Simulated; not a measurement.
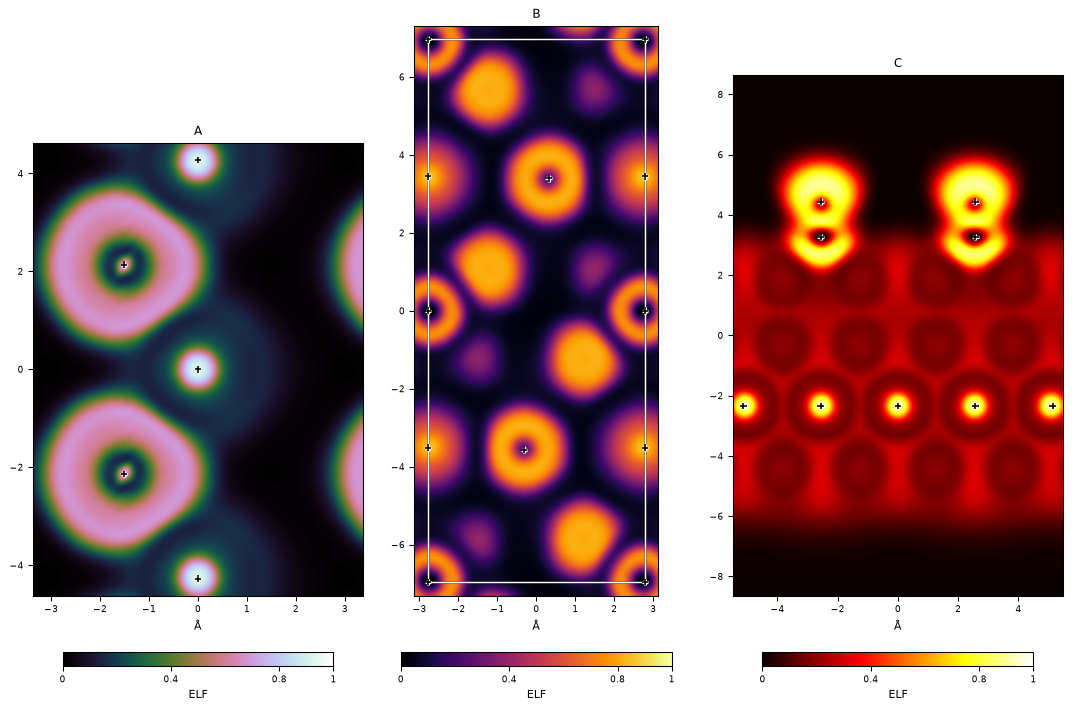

The ELF of 3 systems, each on a plane through atoms (crosses mark nuclei in the plane).

Computed with DFT PBE, scalar-relativistic, plane waves, PAW.

System 1: CuI, the (110) plane of the conventional cell. Space group F-43m; computed without spin polarisation.

System 2: Cu16CO (slab), the (11̄0) plane of the calculation cell, a cut from vacuum to vacuum. Computed without spin polarisation.

```
CELL_PARAMETERS angstrom
5.13324 0.00000 0.00000
-2.56662 4.44552 0.00000
0.00000 0.00000 26.43691
ATOMIC_POSITIONS crystal
Cu 0.33333 0.16667 0.32152
Cu 0.33333 0.66667 0.32152
Cu 0.83333 0.16667 0.32152
Cu 0.83333 0.66667 0.32152
Cu 0.66667 0.33333 0.40079
Cu 0.66667 0.83333 0.40079
Cu 0.16667 0.33333 0.40079
Cu 0.16667 0.83333 0.40079
Cu 0.00091 0.49909 0.47841
Cu 0.00091 0.00182 0.47841
Cu 0.49818 0.49909 0.47841
Cu 0.50000 0.00000 0.48180
Cu 0.33321 0.66641 0.55966
Cu 0.33321 0.16679 0.55966
Cu 0.83333 0.66667 0.55462
Cu 0.83359 0.16679 0.55966
C 0.16667 0.33333 0.61326
O 0.16667 0.33333 0.65762
```

System 3: TaAgO3, the (100) plane of the conventional cell. Space group R3c.

Q: Which map belongs to which system?

A: Panel A is system 1, CuI: the plane holds Cu and I. Cu–I (2.62 Å): the ELF is about 0.55 at the midpoint. Panel B is system 3, TaAgO3: the plane holds Ta, Ag and O. Ag–O (2.46 Å): the ELF is about 0.10 at the midpoint (no shared electron pair shows on this line). Panel C is system 2, Cu16CO: the plane holds Cu, C and O. C–O (1.17 Å): the ELF peaks at about 0.85 between the atoms.

Wall time of the runs: PBE cell relaxation (2 runs, 2 to 10 atoms), 13 to 46 s each on 1 to 4 threads of Arm Neoverse V1; PBE relaxation (18 atoms), 4.3 min on 4 threads of Arm Neoverse N1. Launch command of the longest: `dft run input.yaml --threads 4 --pin off --max-ram 10240MiB --backend cpu --events-out ev --progress --plain --runs-dir out`. This isn't a like-for-like benchmark. The hosts were shared, and the program was a development build.
